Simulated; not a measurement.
# Calculations on WSe2

**1. Relaxation**

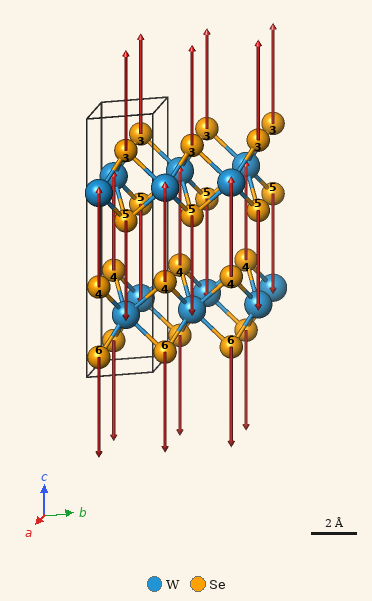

A relaxation of a crystal of WSe$_{2}$ (set up in P6_3/mmc). The starting structure is drawn; red arrows show the displacements (the part carried along by the change of the cell is left out), 100 times their true length.

The picture is a ball-and-stick view of the cell of the calculation, repeated 2 × 3 × 1 with one cell outlined, seen slightly off an axis.

Case: relaxed at 10 GPa.

Level of theory: DFT PBEsol, scalar-relativistic, plane waves, PAW. Settings: plane-wave cutoff 420 eV; k-point mesh 12 × 12 × 4; occupations gaussian; smearing width 0.02 eV; target pressure 10 GPa; no spin polarisation; cell and atoms relaxed; force threshold 0.008 eV/Å; at most 50 steps.

Which element moves most?

Answer. Selenium: up to 0.047 Å, against 0.000 Å for tungsten.

Describe the change and its energy.

Answer. After 3 accepted moves (5 points after the start) the energy has fallen by 38.2 meV per atom. With the target pressure of 10 GPa, the enthalpy E + pV changes by −22.9 meV per atom. The largest force component goes from 1.2 to 0.0064 eV/Å. The pressure goes from 17.86 to 10.02 GPa. The line search rejected the trial step at point 1 of the run, counted from 0. The SCF was repeated once at an unchanged geometry on a basis and grid sized afresh for the cell, which shifted the energy by 0.1 meV per atom at most. The largest moves relative to the cell, 0.047 Å, are those of Se atoms. W stays in place. Cell: a = b 3.155 → 3.183 Å (+0.9 %), c 12.102 → 12.052 Å (−0.4 %). Volume +1.4 %. Among the contacts that change: Se–W 2.455 → 2.495 Å, W–W 3.155 → 3.183 Å. The space group stays P6_3/mmc (No. 194).

Limits of the set-up: without a dispersion correction the spacing of layers or molecules that only dispersion holds together is unreliable.

**2. Relaxation**

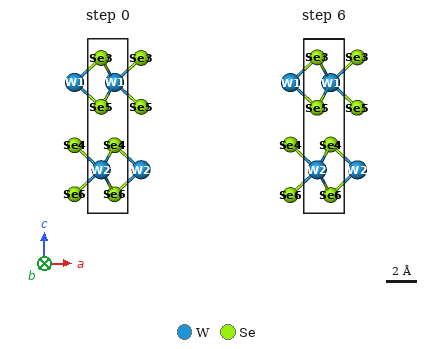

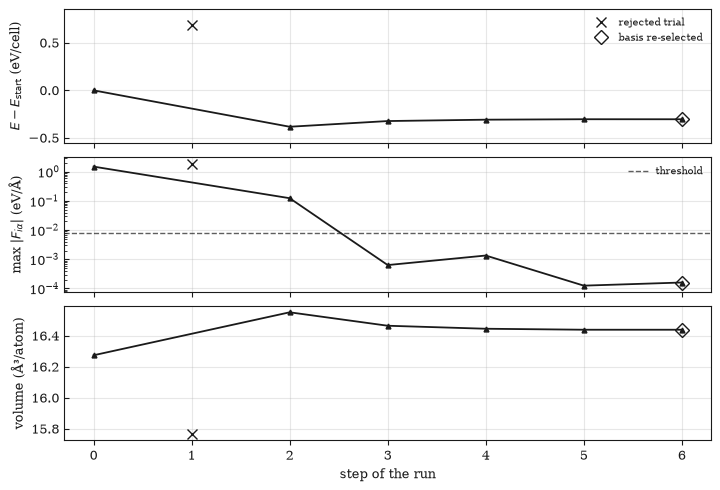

First and last geometry of a relaxation of a crystal of WSe$_{2}$ (set up in P6_3/mmc), with the history of the run. A ball-and-stick model of the cell of the calculation, seen along the b axis.

Case: relaxed at 20 GPa.

Level of theory: DFT PBEsol, scalar-relativistic, plane waves, PAW.

Input file:
```yaml
crystal:
  lattice:
    - [3.0996693864, 0.0, 0.0]
    - [-1.5498346932, 2.6843924319, 0.0]
    - [0.0, 0.0, 11.735274679]
  atoms:
    - { symbol: W, position: [0.6666666667, 0.3333333333, 0.75] }
    - { symbol: W, position: [0.3333333333, 0.6666666667, 0.25] }
    - { symbol: Se, position: [0.3333333333, 0.6666666667, 0.889939841] }
    - { symbol: Se, position: [0.6666666667, 0.3333333333, 0.389939841] }
    - { symbol: Se, position: [0.3333333333, 0.6666666667, 0.610060159] }
    - { symbol: Se, position: [0.6666666667, 0.3333333333, 0.110060159] }
basis:
  ecutwfc: 420
kpoints:
  mp_grid: { grid: [12, 12, 4] }
hamiltonian:
  xc: pbesol
scf:
  occupations: { method: gaussian, width: 0.02 }
output:
  forces: true
  stress: true
  eigenvalues: true
  write_density: true
  write_potential: true
  elf: true
  volumetric_format: npy
relax:
  adjacent_minimum: "off"
  f_tol: 0.008
  max_steps: 50
  cell: { stress_tol: 0.08, p_target: 20.0 }
```

Launched with:
```bash
dft run input.yaml --threads 1 --pin off --max-ram 2560MiB --backend cpu --events-out ev --progress --plain --runs-dir out
```

> What do the curves and the structures tell?

It converged. The energy falls by 0.304 eV per cell of the calculation in 4 accepted moves (6 points after the start). With the target pressure of 20 GPa, the enthalpy E + pV changes by −0.181 eV per cell of the calculation. Largest force component: 1.5 eV/Å at the start, 0.00016 eV/Å at the end. The pressure goes from 28.92 to 20.00 GPa. The line search rejected the trial step at point 1 of the run, counted from 0. The SCF was repeated once at an unchanged geometry on a basis and grid sized afresh for the cell, which shifted the energy by 0.3 meV per cell of the calculation at most. The largest moves relative to the cell, 0.054 Å, are those of Se3, Se4, Se5 and Se6. Se4 goes along +c. W stays in place. The drawn cell changes as follows: a = b 3.100 → 3.117 Å (+0.6 %), c 11.735 → 11.720 Å (−0.1 %); the volume changes by +1.0 %. Near-neighbour distances that change, for instance: W1–Se3 2.429 → 2.472 Å, W1–W1 3.100 → 3.117 Å. The space group stays P6_3/mmc (No. 194).

```tsv
step	E − E(0), meV/atom	largest force component, eV/Å	pressure, GPa	volume, Å³/atom	note
0	0.00	1.4976	28.92	16.274	
1	114.49	1.9035	21.73	15.764	rejected
2	-63.78	0.1239	18.34	16.551	
3	-53.79	0.0006	19.73	16.465	
4	-51.40	0.0013	19.94	16.445	
5	-50.61	0.0001	20.00	16.439	
6	-50.65	0.0002	20.00	16.439	same geometry, new basis
```

Limits of the set-up: without a dispersion correction the spacing of layers or molecules that only dispersion holds together is unreliable.

**3. A change**

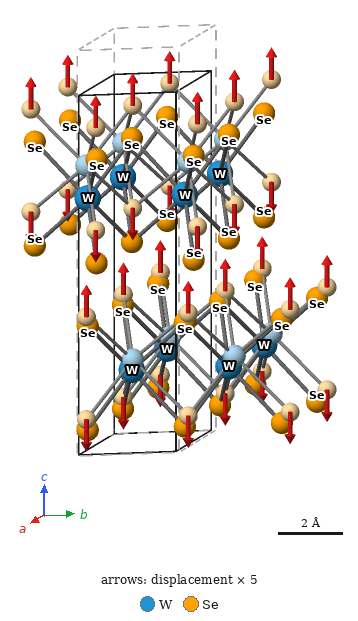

A crystal of WSe$_{2}$ (set up in P6_3/mmc), drawn pale, and a changed version of it, drawn solid. The red arrows show how the atoms are displaced (without the part that the change of the cell carries along), magnified 5 times. Style: ball-and-stick. Shown: the cell of the calculation, repeated 2 × 2 × 1 with one cell outlined, slightly off an axis.

Theory: DFT PBEsol, scalar-relativistic, plane waves, PAW. Set-up: plane-wave cutoff 420 eV; occupations gaussian; smearing width 0.02 eV; no spin polarisation. The k-mesh is chosen for each cell (12×12×2, 12×12×4).

What was done to the structure, and with what result?

The crystal is put under a hydrostatic pressure of 20 GPa. Cell and atoms are relaxed at that pressure. Cell: a = b 3.271 → 3.117 Å (−4.7 %), c 13.224 → 11.720 Å (−11.4 %). Volume −19.5 %. The largest moves relative to the cell, 0.21 Å, are those of Se atoms. W stays in place. Among the bonded contacts that change: Se–W 2.524 → 2.472 Å. The space group stays P6_3/mmc (No. 194). The energy rises by 173 meV per atom. (The two runs use different k-meshes.) The pressure goes from 0.0 to 20.0 GPa.

Limits of the set-up: without a dispersion correction the spacing of layers or molecules that only dispersion holds together is unreliable.

Cost: 3 of the runs behind this (inputs of 6 atoms) took 59 s to 1.8 min of wall time each, on one thread of Arm Neoverse V1 or Intel Xeon 6975P-C (Granite Rapids). Of these: PBEsol cell relaxation, 1.8 min. The hosts were shared with other jobs. The program was a development build.
